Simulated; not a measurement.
System: Al₄Cu₁₅.

Space group P4/mmm. The cell comes from a database of computed structures, not from a measurement.

```
Al Cu
1.0
     3.60877    0.00000    0.00000
     0.00000    3.60877    0.00000
     0.00000    0.00000   18.45622
Al Cu
4 15
Direct
  0.00000 0.00000 0.19105
  0.00000 0.00000 0.39665
  0.00000 0.00000 0.60335
  0.00000 0.00000 0.80895
  0.50000 0.50000 0.00000
  0.50000 0.50000 0.18962
  0.50000 0.50000 0.39660
  0.50000 0.50000 0.60340
  0.50000 0.50000 0.81038
  0.50000 0.00000 0.09000
  0.50000 0.00000 0.29270
  0.50000 0.00000 0.50000
  0.50000 0.00000 0.70730
  0.50000 0.00000 0.91000
  0.00000 0.50000 0.09000
  0.00000 0.50000 0.29270
  0.00000 0.50000 0.50000
  0.00000 0.50000 0.70730
  0.00000 0.50000 0.91000
```

Theory: DFT PBE, scalar-relativistic, plane waves, PAW.

What makes up the frontier states of this crystal?

The calculation finds no gap at the Fermi level. The states at the Fermi level: Al 3p (40 %), Cu 3d (30 %) and Cu 4s (20 %) by Löwdin projection on a minimal orbital set; in space Cu about 85 % and Al about 15 %. The two measures disagree here: the projection uses a minimal set of atomic orbitals, while the spatial cells share out diffuse density by volume.

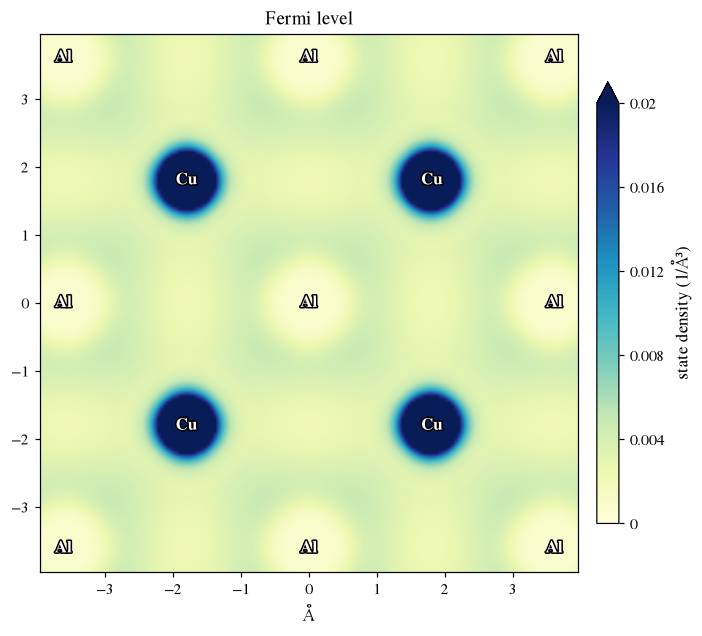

Computed densities of these states (window −0.25 to +0.25 eV about the Fermi level) on the (001) plane of the conventional cell.

In a PAW calculation such maps are meaningful between the atoms, not at the nuclei.

Cost of the run: 22 s on 4 threads of Intel(R) Xeon(R) 6975P-C (Granite Rapids) (shared host), peak memory 2.3 GiB.
